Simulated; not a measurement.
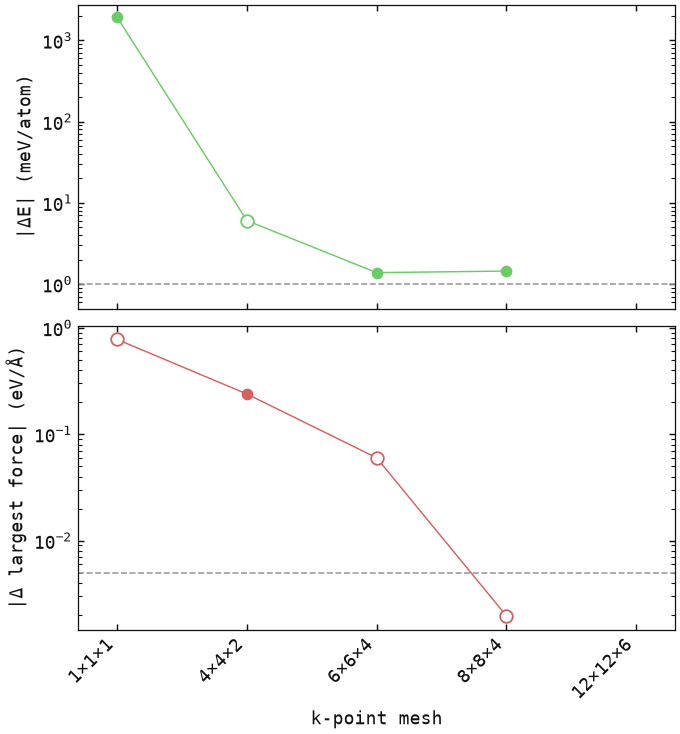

Scan of the k-point mesh.
- system: Ti$_{2}$O (P1, 3 atoms in the cell)
- method: unnamed code, DFT PBEsol, scalar-relativistic, plane waves, PAW; cutoff 420 eV, Gaussian smearing of 0.1 eV
ΔE is the free energy less its value at the densest setting, 12×12×6.
Dashed lines or grey bands mark the tolerance: 1 meV/atom and 0.005 eV/Å.
On logarithmic panels, open markers lie below the reference value and filled ones above.
The atoms sit off their equilibrium sites.

> From which setting is the free energy converged to 1 meV/atom?

The free energy at the last setting but one, 8×8×4, is still more than 1 meV/atom from the densest setting's value, so the scan doesn't show it converged. It is off by 1900 meV/atom at 1×1×1, 1.4 meV/atom at 6×6×4 and 1.4 meV/atom at 8×8×4. The system is metallic at this level, and the Fermi surface makes the k-point sum converge slowly and unevenly.

> And the largest force, to 0.005 eV/Å?

The largest force is within 0.005 eV/Å of the densest setting's value from 8×8×4 on. That rests on a single mesh and may be a chance crossing. It is off by 0.78 eV/Å at 1×1×1, 0.24 eV/Å at 4×4×2 and 0.06 eV/Å at 6×6×4.

Cost: 5 timed runs behind this (PBEsol single point; inputs of 3 atoms) needed 1.7 to 46 s of wall time each (median 8.7 s), on one thread of Intel Xeon at 2.5 GHz (Skylake/Cascade Lake). The hosts were shared, so the times are rough. The program was a development build.
